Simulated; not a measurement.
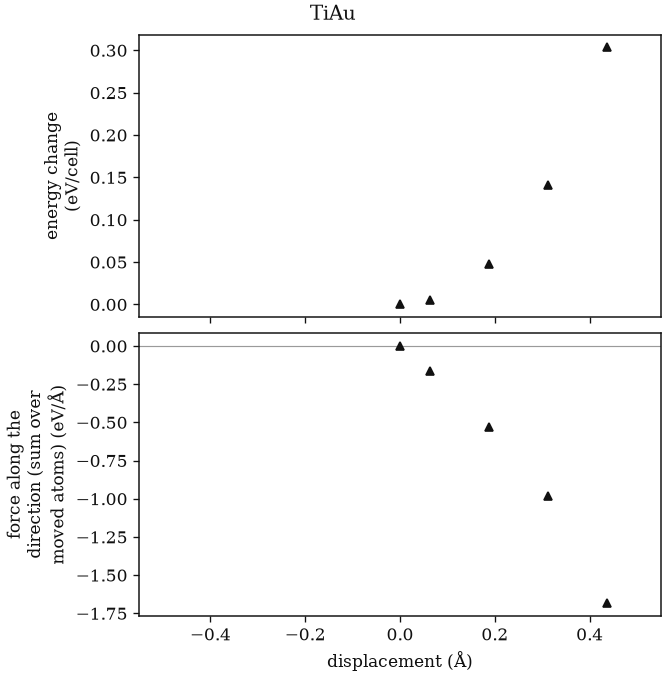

The plot gives the computed energy change and force along the direction (sum over moved atoms) against displacement for TiAu, space group Pm-3m (No. 221).

The given structure:
```
CELL_PARAMETERS angstrom
3.25400 0.00000 0.00000
0.00000 3.25400 0.00000
0.00000 0.00000 3.25400
ATOMIC_POSITIONS crystal
Ti 0.50000 0.50000 0.50000
Au 0.00000 0.00000 0.00000
```

How it was computed, with an electronic-structure code: all atoms of one element of a crystal moved along a line, all else fixed, by plane-wave density functional theory with PAW datasets, free energies less that of the undisturbed cell; scalar-relativistic. Level: r2SCAN, no spin polarisation.

- wave cutoff: 500 eV
- k mesh: 14×14×14
- occupations: Gaussian
- smearing width: 0.15 eV
- k shift: (0, 0, 0) (mesh steps)
- start: as given
- moved element: Au
- direction: (0.7071, 0.7071, 0) (Cartesian unit vector)

The points at displacement −0.375, −0.125, 0.25 and 0.5 follow from computed ones by symmetry.

The points at displacement −0.5000 Å, −0.3750 Å, −0.2500 Å, −0.1250 Å, 0.1250 Å, 0.2500 Å, 0.3750 Å and 0.5000 Å are left out of the plot. What values does the calculation give there?

```json
{"displacement (Å)": "-0.5000", "energy change (eV/cell)": "0.4248", "force along the direction (sum over moved atoms) (eV/Å)": "2.22"}
{"displacement (Å)": "-0.3750", "energy change (eV/cell)": "0.2116", "force along the direction (sum over moved atoms) (eV/Å)": "1.28"}
{"displacement (Å)": "-0.2500", "energy change (eV/cell)": "0.0877", "force along the direction (sum over moved atoms) (eV/Å)": "0.74"}
{"displacement (Å)": "-0.1250", "energy change (eV/cell)": "0.0210", "force along the direction (sum over moved atoms) (eV/Å)": "0.34"}
{"displacement (Å)": "0.1250", "energy change (eV/cell)": "0.0210", "force along the direction (sum over moved atoms) (eV/Å)": "-0.34"}
{"displacement (Å)": "0.2500", "energy change (eV/cell)": "0.0877", "force along the direction (sum over moved atoms) (eV/Å)": "-0.74"}
{"displacement (Å)": "0.3750", "energy change (eV/cell)": "0.2116", "force along the direction (sum over moved atoms) (eV/Å)": "-1.28"}
{"displacement (Å)": "0.5000", "energy change (eV/cell)": "0.4248", "force along the direction (sum over moved atoms) (eV/Å)": "-2.22"}
```

Note: no spin polarisation, a magnetic state may lie lower; reference crystal is not relaxed.

Time and hardware: 9 of the runs behind this (r2SCAN single point; inputs of 2 atoms) took 11 to 71 s of wall time each (median 51 s), on one thread of Arm Neoverse V2. Launch command: `dft run input.yaml --threads 1 --pin off --max-ram 2560MiB --backend cpu --events-out ev --progress --plain --runs-dir out`. The hosts were shared with other jobs. The program was a development build.
